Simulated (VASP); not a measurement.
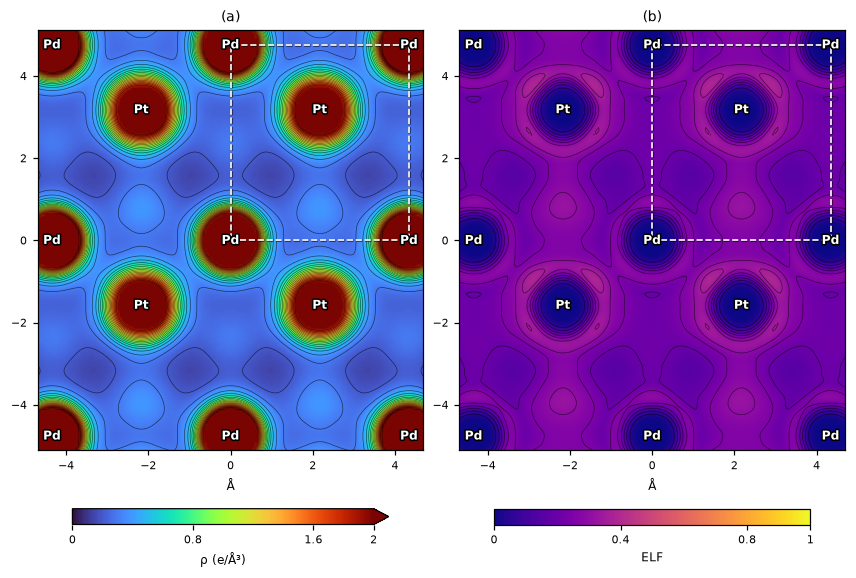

*PdPt. (a) valence charge density (pseudo); (b) ELF on the (110) plane of the conventional cell.*

Space group P-6m2; changed on purpose from its base cell (Mo replaced by Pd, lengths x 0.969, strained and moved within the space group); computed pressure about 12 GPa in this cell.

These are results of Kohn-Sham DFT of a periodic cell, PBEsol, VASP PAW PBE potentials, recommended (VASP), not measurements.

In a PAW calculation such maps are meaningful between the atoms, not at the nuclei.

**What does the map show?**

Atoms in the plane: Pd and Pt.
Pd–Pt (2.69 Å): ρ is about 0.38 e/Å³ halfway; the ELF is about 0.30 at the midpoint (no shared electron pair shows on this line).
Between the atoms the lowest density in this plane is 0.15 e/Å³.

Run time: the PBEsol single point behind this (2 atoms in its input) took 8.1 s of wall time on one MPI rank of Intel Xeon 6975P-C (Granite Rapids). The command was `mpirun -np 1 vasp_std > vasp.out`. The host was shared with other jobs, which can slow a run.
